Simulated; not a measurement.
Consider V.

Input file:

```
crystal:
  lattice:
    - [-1.51435, 1.51435, 1.51435]
    - [1.51435, -1.51435, 1.51435]
    - [1.51435, 1.51435, -1.51435]
  atoms:
    - { symbol: V, position: [0.0, 0.0, 0.0], spin: 2.0 }
hamiltonian:
  xc: r2scan
  pseudopotentials: { kind: paw }
magnetization:
  spin_polarized: true
kpoints:
  mp_grid: { grid: [12, 12, 12] }
  band_path:
    path:
      - [[0.0, 0.0, 0.0], [0.5, -0.5, 0.5], [0.0, 0.0, 0.5], [0.0, 0.0, 0.0], [0.25, 0.25, 0.25], [0.5, -0.5, 0.5]]
      - [[0.25, 0.25, 0.25], [0.0, 0.0, 0.5]]
    npoints: 14
scf:
  occupations: { method: fermi_dirac, width: 0.05 }
  n_extra_bands: 6
output:
  forces: true
  stress: true
  eigenvalues: true
  fatbands: false
  write_density: true
  write_potential: true
  elf: true
  volumetric_format: npy
```

Launched as:

```sh
dft run input.yaml --threads 2 --pin off --max-ram 5632MiB --backend cpu --events-out ev --progress --plain --runs-dir out
```

Below, planes, directions and counts refer to the conventional cell (a = 3.03 Å, b = 3.03 Å, c = 3.03 Å, α = 90.00°, β = 90.00°, γ = 90.00°).

Space group Im-3m; computed pressure about −7 GPa in this cell; spin-polarised.

These are results of Kohn-Sham DFT of a periodic cell, r2SCAN, built-in PAW, not measurements.

Predict the valence pseudo-density, electron localisation function and spin density between the atoms.

Answer. V–V (2.62 Å): the density is about 0.28 e/Å³ at the midpoint; the ELF is about 0.25 at the midpoint; no localised pair shows between them.
The largest spin moments sit on V: +0.4 μB (×2) in one cell of 2 atoms: parallel main moments, as they must be, since the calculation's own cell holds one magnetic site. The cell of the calculation (1 atoms) carries 0.5 μB of net spin moment.

Does the calculation give a band gap?

Answer. It is gapless in this calculation (a metal or semimetal).

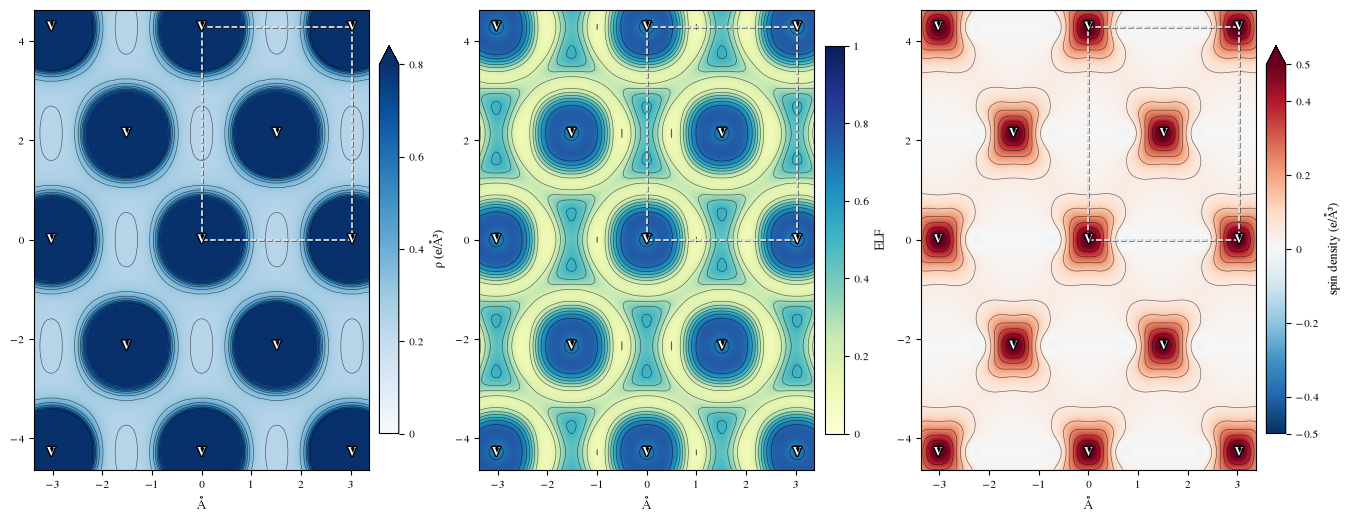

Computed valence pseudo-density, electron localisation function and spin density on the (101) plane of the conventional cell, in this order. 

In a PAW calculation such maps are meaningful between the atoms, not at the nuclei.

Run time: the r2SCAN band structure behind this took 4.9 s on 2 threads of Intel Xeon at 2.7 GHz, with a peak memory of 0.37 GiB. The host was shared with other jobs. The program was a development build.
